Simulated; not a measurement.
# CrAgS2 (R3m): notebook

The runs below take CrAgS2 through band structure, with PBEsol.

All numbers are computed with an electronic-structure code; they aren't measurements. Logs are shortened: lines on timing, memory, paths and dates and some standing lists are left out, and cuts for length are marked.

## Step 1: The crystal as given

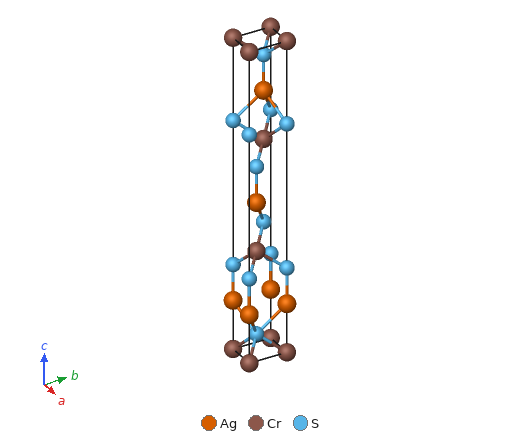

The structure, seen slightly off an axis (silver orange, chromium brown, sulfur blue).

## Step 2: Band structure, PBEsol, collinear spin, ferromagnetic start

Input file input.yaml:

```yaml
crystal:
  lattice:
    - [1.7487, 1.0096124157, 6.827]
    - [-1.7487, 1.0096124157, 6.827]
    - [0.0, -2.0192248315, 6.827]
  atoms:
    - { symbol: Ag, position: [0.844, 0.844, 0.844] }
    - { symbol: Cr, position: [0.0, 0.0, 0.0], spin: 3.0 }
    - { symbol: S, position: [0.2659, 0.2659, 0.2659] }
    - { symbol: S, position: [0.7287, 0.7287, 0.7287] }
kpoints:
  mp_grid: { grid: [9, 9, 9] }
  band_path:
    path:
      - [0.0, 0.0, 0.0]
      - [0.5, 0.0, 0.0]
      - [0.5, 0.1812466927, -0.1812466927]
    npoints: 8
scf:
  occupations: { method: fermi_dirac, width: 0.05 }
hamiltonian:
  xc: pbesol
  pseudopotentials: { kind: all_electron, lapw: { basis_error: 0.002 } }
magnetization:
  spin_polarized: true
output:
  forces: true
  stress: true
  eigenvalues: true
```

Potentials or basis: all-electron LAPW, scalar-relativistic.

Started as:

```bash
dft run input.yaml --threads 4 --pin off --max-ram 12288MiB --backend cpu --events-out ev --progress --plain --runs-dir out
```

Standard output:

```text
Warning: RAYON_NUM_THREADS=4 ignored (pool sized by the plan → 4); use --threads N
LAPW: plane waves up to 8.345 Å⁻¹, error target 2.0e-3 eV per atom; small_component_spin mean_spin; S in spheres of 1.022 Å, 14 of its electrons in bands, Dirac shells []; Cr in spheres of 1.339 Å, 14 of its electrons in bands, Dirac shells []; Ag in spheres of 1.339 Å, 29 of its electrons in bands, Dirac shells [] (how accurate: hamiltonian.pseudopotentials.lapw.basis_error, Limitations)
Engine: dft, x86_64-unknown-linux-gnu
Pseudopotentials: kind: all_electron
Pseudopotential: Ag, LAPW, valence charge 29, lapw/all_electron/scalar/gaussian/Ag, Koelling and Harmon's equation, gaussian nucleus
Pseudopotential: Cr, LAPW, valence charge 14, lapw/all_electron/scalar/gaussian/Cr, Koelling and Harmon's equation, gaussian nucleus
Pseudopotential: S, LAPW, valence charge 14, lapw/all_electron/scalar/gaussian/S, Koelling and Harmon's equation, gaussian nucleus
Functional definition: PBEsol
  exchange = pbesol_x
  correlation = pbesol_c
Crystal: 4 atoms, lattice volume = 72.319 Å³
Basis set: ecut = 265.3116700812203 eV, 733 PW (Γ), FFT grids on a1−a3, a2−a3, a3, exchange–correlation at level 2
Bands: 45, of which v1, the nominal top of the filled ones, is band 36 counted from 1 (35 counted from 0)
Symmetry: 6 space group operations
Space group: R3m (ITA 160), of the structure as read, at distance tolerance 4.2e-5 Å
Magnetic group: BNS 160.65 (UNI 1295), of the structure as read, at distance tolerance 4.2e-5 Å
k-points: 85 of 729 (time reversal used)
Non-local potential: Ag, projectors of the file, none
Non-local potential: Cr, projectors of the file, none
Non-local potential: S, projectors of the file, none
Initial density: superposition of atomic densities (chi_scale 0.1, normalization cell, long waves kept (reshape's long-wave potential 0.13 eV rms))
Starting moments: Σ|m| = 3 μB on 1 of 4 sites
Initial wavefunctions: plane waves of lowest kinetic energy (no species holds an atomic orbital)
Functional: x = pbesol(κ = 0.804, μ = 0.12345679012345678), c = pbesol(β = 0.046)
iter 1 solved again at ethr=4.28e-3 eV; its pass at ethr=1.00e-1 eV (dr2=3.04e0 eV) is discarded
SCF iter   1: F=—  HF=-194848.377362 eV  |F-HF|=—  |Δ(HF+E_count)|=         —  Δρ=2.55e-2 (↑2.00e-2 ↓2.55e-2)  dr2=3.05e0  dr2_m=1.52e-2  M=2.996 μB ∫|m|=3.120 μB  β_m=0.30  ethr=4.28e-3  ⟨swp⟩=2.0  Hψ=49615  notcnv=0
Mixer restart at iter 1: flushing history
preconditioner: auto → Resta (q_TF=auto, 2.720 Å⁻¹)  ε∞=7.2  [insulator: Δε(μ)=0.299 eV  Ē_g=9.419 eV  σ=0.050 eV  W_gap=0.89  n_scr=28 (ndim 8)  ℏωp=23.5 eV  f_vac=0.048  D(μ)=0.09/eV (n_scr^D=0)  ε∞_Penn≈7.2]
spin=Collinear: Resta preconditioning applied to the charge; magnetization (m = ρ↑ − ρ↓) channel mixes plain (no charge-response kernel on spin).
SCF iter   2: F=—  HF=-194848.106893 eV  |F-HF|=—  |Δ(HF+E_count)|=   2.70e-1  Δρ=1.44e-2 (↑9.67e-3 ↓1.44e-2)  dr2=9.32e-1  dr2_m=1.98e-2  M=3.000 μB ∫|m|=3.208 μB  β_m=0.34  ethr=4.28e-3  ⟨swp⟩=2.2  Hψ=21633  notcnv=0
SCF iter   3: F=—  HF=-194848.101116 eV  |F-HF|=—  |Δ(HF+E_count)|=   5.78e-3  Δρ=9.80e-3 (↑6.52e-3 ↓9.80e-3)  dr2=3.97e-1  dr2_m=8.55e-3  M=3.000 μB ∫|m|=3.225 μB  β_m=0.57  ethr=1.31e-3  ⟨swp⟩=2.1  Hψ=21607  notcnv=0
iter 4 solved again at ethr=1.14e-5 eV; its pass at ethr=5.58e-4 eV (dr2=8.06e-3 eV) is discarded
SCF iter   4: F=—  HF=-194848.134304 eV  |F-HF|=—  |Δ(HF+E_count)|=   3.32e-2  Δρ=1.51e-3 (↑1.34e-3 ↓1.51e-3)  dr2=8.07e-3  dr2_m=3.88e-5  M=3.000 μB ∫|m|=3.261 μB  β_m=0.74  ethr=1.14e-5  ⟨swp⟩=2.0  Hψ=38295  notcnv=0
SCF iter   5: F=—  HF=-194848.138606 eV  |F-HF|=—  |Δ(HF+E_count)|=         —  Δρ=5.00e-4 (↑5.00e-4 ↓4.95e-4)  dr2=1.16e-3  dr2_m=7.71e-7  M=3.000 μB ∫|m|=3.260 μB  β_m=0.80  ethr=1.14e-5  ⟨swp⟩=2.0  Hψ=20834  notcnv=0
the basis was enlarged: its passes take 968.4 KiB over the memory plan, 4 of 4 planned eigensolver slots
SCF iter   6: F=—  HF=-194848.138832 eV  |F-HF|=—  |Δ(HF+E_count)|=   2.27e-4  Δρ=2.49e-4 (↑2.49e-4 ↓1.92e-4)  dr2=2.47e-4  dr2_m=1.94e-6  M=3.000 μB ∫|m|=3.258 μB  β_m=0.73  ethr=1.64e-6  ⟨swp⟩=2.0  Hψ=20834  notcnv=0
SCF iter   7: F=—  HF=-194848.138800 eV  |F-HF|=—  |Δ(HF+E_count)|=   3.18e-5  Δρ=1.10e-4 (↑1.10e-4 ↓9.67e-5)  dr2=1.20e-4  dr2_m=1.66e-7  M=3.000 μB ∫|m|=3.259 μB  β_m=0.59  ethr=3.48e-7  ⟨swp⟩=2.0  Hψ=20834  notcnv=0
SCF iter   8: F=—  HF=-194848.138757 eV  |F-HF|=—  |Δ(HF+E_count)|=   4.32e-5  Δρ=4.99e-5 (↑4.99e-5 ↓4.96e-5)  dr2=2.55e-5  dr2_m=1.65e-8  M=3.000 μB ∫|m|=3.258 μB  β_m=0.77  ethr=1.68e-7  ⟨swp⟩=2.0  Hψ=20833  notcnv=0
SCF iter   9: F=—  HF=-194848.138750 eV  |F-HF|=—  |Δ(HF+E_count)|=   7.01e-6  Δρ=1.77e-5 (↑1.77e-5 ↓1.70e-5)  dr2=2.08e-6  dr2_m=1.79e-9  M=3.000 μB ∫|m|=3.258 μB  β_m=0.78  ethr=3.59e-8  ⟨swp⟩=2.0  Hψ=20833  notcnv=0
SCF iter  10: F=—  HF=-194848.138750 eV  |F-HF|=—  |Δ(HF+E_count)|=   1.96e-7  Δρ=6.53e-6 (↑6.36e-6 ↓6.53e-6)  dr2=1.87e-7  dr2_m=8.79e-10  M=3.000 μB ∫|m|=3.258 μB  β_m=0.89  ethr=2.92e-9  ⟨swp⟩=2.3  Hψ=20890  notcnv=0
SCF iter  11: F=-194848.138750 eV  HF=-194848.138750 eV  |F-HF|=9.90e-10  |Δ(HF+E_count)|=   4.51e-8  Δρ=2.11e-6 (↑2.11e-6 ↓2.09e-6)  dr2=2.27e-8  dr2_m=1.52e-11  M=3.000 μB ∫|m|=3.258 μB  ethr=2.63e-10  ⟨swp⟩=2.1  Hψ=20842  notcnv=0
SCF 1 converged in 11 iterations: F = -194848.138750 eV  dr2 = 2.27e-8
the search or the solves at the SCF's close seem to have found levels that the self-consistency loop had missed (the run counts 1). By its estimate they hold under 1e-12 electrons; where the run keeps them, the occupations were computed again with them
NSCF: frozen V_eff on 17 k-points
SCF converged after 11 iterations
Magnetization: 2.9999 μB (36.9999 up, 34.0001 down)
Absolute magnetization: 3.2582 μB (∫|ρ↑−ρ↓|)
Spin contamination: 0.0632 ħ² per cell (⟨S²⟩ above its minimum at these occupations)
Per-site moments (μB) at R_I (Å): [(0.018445513980907435, 1.3394092399324506), (2.91189756145517, 1.3394092399324506), (-0.019942167246314924, 1.0220500248790623), (-0.05657497888254959, 1.0220500248790623)]
Free energy (F): -194848.138750 eV
Harris-Foulkes:  -194848.138750 eV  (|F-HF|=9.90e-10)
Internal energy: -194848.138688 eV  (E = F + TS)
E sigma→0 (E₀):  -194848.138719 eV
Entropy (-TS):   -0.000062 eV (-0.015 meV/atom)
Fermi energy:    11.395848 eV
--- Per-component energies (eV) ---
  E_band       = -6422.599638
  E_kinetic    = 201838.391271
  E_xc         = -6657.918183
  E_electrostatic = -390028.611776  (all electrons and nuclei)
  E_smearing   = -0.000062  (= −TS)
  E_closure    = 0.000000  (closes the sum)
  E_atoms      = -194824.026656  (free atoms, spherical and without spin; not in F)
  Σ components = -194848.138750   (vs F -194848.138750, Δ=0.00e0)
  Basis errors (estimates in eV, not in F): energy 7.5e-4 per atom: plane waves 6.5e-4 (3.8e-4 summed), levels above the bands 4.2e-74, relativity 2.9e-8, radial functions 9.6e-5, core shells 4.6e-8; eigenvalues (radial functions only) 3.7e-6; not estimated: angular momenta, meshes, grids; target (lapw.basis_error) 2.0e-3; muffin-tin radii S 1.022 Å, Cr 1.339 Å, Ag 1.339 Å
--- Forces (eV/Å), atoms counted from 1 ---
  atom   1  Ag     0.00000000    -0.00000000     0.42423662
  atom   2  Cr     0.00000000     0.00000000    -0.08817050
  atom   3  S      0.00000000    -0.00000000     0.24052738
  atom   4  S      0.00000000     0.00000000    -0.57655719
  max |Σ_I F_I| component: 3.63e-5 eV/Å
--- Stress (GPa, compression-positive) ---
       -3.381497       0.000000       0.000000
        0.000000      -3.381497       0.000000
        0.000000       0.000000      -4.449662
  P = ⅓ Tr σ = -3.7376 GPa (-37.376 kbar)
--- Band table (eV; the first three rows and the last of 170) ---
  k-point 0 ↑: bands = ["-343.5367", "-343.5367", "-343.4943", "-343.4943", "-343.4903", "-194.0731", "-193.9948", "-139.1439", "-139.1213", "-139.1213", "-139.0732", "-139.0350", "-139.0350", "-80.1593", "-61.3349", "-43.7450", "-43.6508", "-43.6508", "-32.8137", "-32.7811", "-32.7811", "-3.0938", "-1.6562", "4.5904", "6.3159", "6.9762", "6.9762", "7.3049", "7.3049", "7.6771", "7.6771", "9.6527", "9.7719", "9.7719", "9.9160", "10.8832", "10.8832", "13.0066", "13.2824", "13.2824", "16.5499", "18.6689", "19.0981", "19.0981", "20.8255"]
  k-point 1 ↑: bands = ["-343.5367", "-343.5367", "-343.4943", "-343.4943", "-343.4903", "-194.0731", "-193.9948", "-139.1439", "-139.1213", "-139.1213", "-139.0731", "-139.0350", "-139.0350", "-80.1592", "-61.3347", "-43.7448", "-43.6520", "-43.6511", "-32.8132", "-32.7845", "-32.7820", "-2.9630", "-1.6114", "4.7413", "6.3580", "6.8785", "6.9793", "7.1143", "7.3161", "7.5068", "7.7476", "9.3740", "9.5698", "9.7747", "10.1097", "10.5790", "11.0038", "12.6892", "13.1605", "13.6009", "17.1705", "18.6528", "19.0725", "19.5274", "19.7729"]
  k-point 2 ↑: bands = ["-343.5367", "-343.5367", "-343.4943", "-343.4943", "-343.4903", "-194.0731", "-193.9948", "-139.1439", "-139.1213", "-139.1213", "-139.0731", "-139.0350", "-139.0350", "-80.1591", "-61.3341", "-43.7445", "-43.6552", "-43.6520", "-32.8119", "-32.7929", "-32.7840", "-2.5991", "-1.4979", "5.1231", "6.2849", "6.4672", "6.8699", "6.9300", "7.3836", "7.4288", "7.8802", "8.4434", "9.2914", "9.7549", "10.2476", "10.5935", "11.0292", "12.0819", "12.9804", "14.3903", "17.2270", "18.0945", "19.1397", "19.6587", "20.4257"]
  k-point 84 ↓: bands = ["-343.5365", "-343.5365", "-343.4950", "-343.4950", "-343.4843", "-194.0791", "-194.0122", "-139.1508", "-139.1314", "-139.1314", "-139.0911", "-139.0624", "-139.0624", "-80.1568", "-58.4352", "-43.7360", "-43.6522", "-43.6513", "-29.9971", "-29.9081", "-29.9050", "-2.7543", "-1.8373", "5.4502", "6.6815", "6.9364", "7.0721", "7.2876", "7.3610", "7.5683", "8.7442", "8.8351", "9.7964", "10.2083", "12.4351", "12.6904", "13.1989", "13.8534", "14.5112", "15.3118", "17.0213", "18.0448", "19.4255", "20.1507", "20.4375"]
```

Wall time 1.9 min (4 threads of Intel Xeon at 2.50GHz (Skylake/Cascade Lake), shared host); peak memory 1 GiB.

What came out:

```
Free energy             : -194848.1388 eV
Pressure                : -3.7 GPa
Largest force           : 0.577 eV/Å
Band gap on the k mesh  : 0.64 eV, indirect (least direct gap 0.79 eV)
Band gap along the path : 0.90 eV, indirect (least direct gap 1.07 eV)
Net moment              : 3.00 μB per cell
Absolute moment         : 3.26 μB per cell
Site moments            : Ag +0.02; Cr +2.91; S -0.02, -0.06 μB
```

Forces on the atoms (eV/Å):
```
Ag   0.000  0.000  0.424
Cr   0.000  0.000 -0.088
S    0.000  0.000  0.241
S    0.000  0.000 -0.577
```

Levels at the corners of the path, in eV from the valence-band top:
Spin up:
```tsv
point	band 35	band 36	band 37	band 38	band 39	band 40
Γ	-1.14	-0.17	-0.17	1.95	2.23	2.23
L	-1.25	-0.74	-0.52	1.49	1.85	3.88
B1	-1.03	-0.45	-0.38	1.21	1.72	3.90
```
Spin down:
```
point  band 30  band 31  band 32  band 33  band 34  band 35  band 36  band 37  band 38  band 39
    Γ    -2.67    -2.67    -1.39    -0.17    -0.17     1.04     1.34     1.34     2.55     3.37
    L    -3.16    -2.65    -2.47    -1.79    -1.42     0.90     2.22     2.38     2.97     3.16
   B1    -3.47    -2.95    -2.64    -1.77    -1.55     1.73     2.03     2.26     2.50     3.08
```

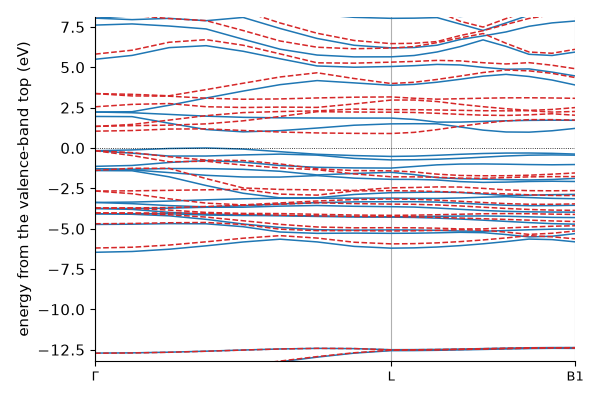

Bands along the path; spin up solid blue, spin down dashed red. Deeper bands lie below the picture.

Caveat: a cell with one magnetic atom can't hold antiferromagnetic order, which such compounds often take. As with any semilocal functional, this PBEsol gap is likely too small.

## Step 3: Band structure, PBEsol, collinear spin, ferromagnetic start

Edit input.yaml of step 2 so:

```diff
@@ -22,3 +22,6 @@
   xc: pbesol
-  pseudopotentials: { kind: all_electron, lapw: { basis_error: 0.002 } }
+  pseudopotentials:
+    kind: all_electron
+    lapw: { basis_error: 0.002 }
+    relativity: none
 magnetization:
```

Potentials or basis: all-electron LAPW, non-relativistic.

Started as:

```bash
dft run input.yaml --threads 4 --pin off --max-ram 12288MiB --backend cpu --events-out ev --progress --plain --runs-dir out
```

Run time: 1.7 min. Hardware: 4 threads of Intel Xeon at 2.50GHz (Skylake/Cascade Lake), shared host; peak memory 0.95 GiB.

The run converged. Its results:

| Property | Result |
| --- | --- |
| Free energy | -191448.3518 eV |
| Pressure | -1.6 GPa |
| Largest force | 0.956 eV/Å |
| Band gap on the k mesh | 0.73 eV, indirect (least direct gap 0.82 eV) |
| Band gap along the path | 0.93 eV, indirect (least direct gap 1.12 eV) |
| Net moment | 3.00 μB per cell |
| Absolute moment | 3.26 μB per cell |
| Site moments | Ag +0.02; Cr +2.92; S -0.02, -0.06 μB |

Forces on the atoms (eV/Å):
```
Ag   0.000  0.000  0.686
Cr   0.000  0.000 -0.094
S    0.000  0.000  0.364
S    0.000  0.000 -0.956
```

Stress tensor (GPa, compression positive):
```
-2.13  0.00  0.00
 0.00 -2.13  0.00
 0.00  0.00 -0.41
```

Levels at the corners of the path, in eV from the valence-band top:
Spin up:
```csv
point,band 30,band 31,band 32,band 33,band 34,band 35
Γ,-1.12,-0.16,-0.16,2.23,2.23,2.28
L,-1.25,-0.75,-0.52,1.60,1.86,3.98
B1,-1.03,-0.46,-0.38,1.23,1.70,4.20
```
Spin down:
```csv
point,band 27,band 28,band 29,band 30,band 31,band 32
Γ,-1.36,-0.16,-0.16,1.19,1.35,1.35
L,-2.59,-1.87,-1.45,0.93,2.22,2.41
B1,-2.76,-1.85,-1.68,1.77,2.05,2.27
```

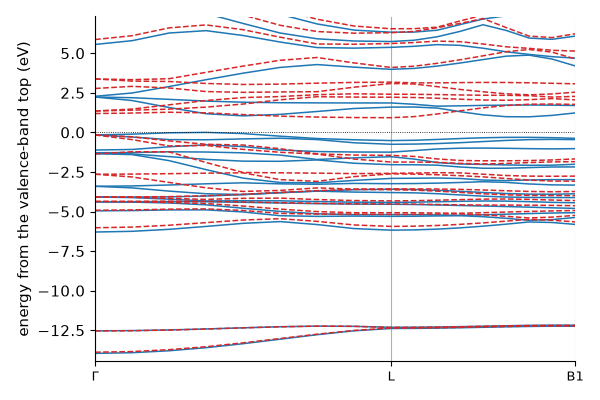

Bands along the path; spin up solid blue, spin down dashed red. Deeper bands lie below the picture.

Caveat: relativity is left out, which matters for the heavier elements; a cell with one magnetic atom can't hold antiferromagnetic order, which such compounds often take.

## Step 4: Band structure, PBEsol, collinear spin, ferromagnetic start

Edit input.yaml of step 3 so:

```diff
@@ -22,6 +22,3 @@
   xc: pbesol
-  pseudopotentials:
-    kind: all_electron
-    lapw: { basis_error: 0.002 }
-    relativity: none
+  pseudopotentials: { kind: all_electron, datasets: crystal }
 magnetization:
@@ -32 +29,3 @@
   eigenvalues: true
+  elf: true
+  volumetric_format: npy
```

Potentials or basis: all-electron PAW datasets made for the crystal.

Started as:

```bash
dft run input.yaml --threads 4 --pin off --max-ram 12288MiB --backend cpu --events-out ev --progress --plain --runs-dir out
```

It took 2 min on 4 threads of Intel Xeon at 2.50GHz (Skylake/Cascade Lake), shared host; peak memory 2.1 GiB.

The run converged. Its results:

| Quantity | Value |
| --- | --- |
| Free energy | -194848.1411 eV |
| Pressure | -3.7 GPa |
| Largest force | 0.576 eV/Å |
| Band gap on the k mesh | 0.64 eV, indirect (least direct gap 0.79 eV) |
| Band gap along the path | 0.90 eV, indirect (least direct gap 1.07 eV) |
| Net moment | 3.00 μB per cell |
| Absolute moment | 3.25 μB per cell |
| Site moments | Ag +0.01; Cr +2.66; S -0.02, -0.06 μB |

Forces on the atoms (eV/Å):
```
Ag   0.000  0.000  0.424
Cr   0.000  0.000 -0.088
S    0.000  0.000  0.241
S    0.000  0.000 -0.576
```

Stress tensor (GPa, compression positive):
```
-3.39  0.00  0.00
 0.00 -3.39  0.00
 0.00  0.00 -4.46
```

Levels at the corners of the path, in eV from the valence-band top:
Spin up:
```csv
point,band 22,band 23,band 24,band 25,band 26,band 27
Γ,-1.14,-0.17,-0.17,1.95,2.23,2.23
L,-1.25,-0.74,-0.52,1.49,1.85,3.88
B1,-1.03,-0.45,-0.38,1.21,1.72,3.90
```
Spin down:
| point | band 19 | band 20 | band 21 | band 22 | band 23 | band 24 |
| --- | --- | --- | --- | --- | --- | --- |
| Γ | -1.39 | -0.17 | -0.17 | 1.04 | 1.34 | 1.34 |
| L | -2.47 | -1.79 | -1.42 | 0.90 | 2.22 | 2.38 |
| B1 | -2.64 | -1.77 | -1.55 | 1.73 | 2.03 | 2.26 |

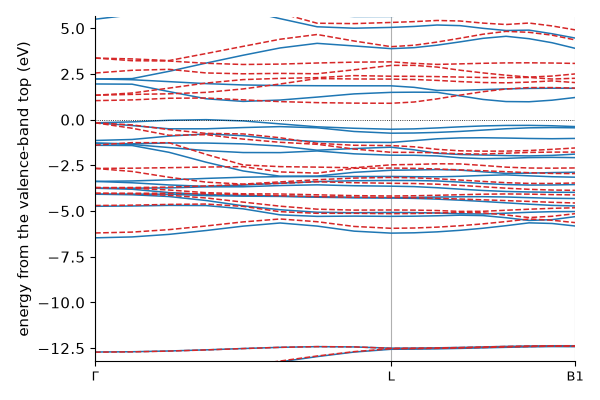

Bands along the path; spin up solid blue, spin down dashed red. Deeper bands lie below the picture.

Caveat: a cell with one magnetic atom can't hold antiferromagnetic order, which such compounds often take.

(Part 1 of 2 ends here.)
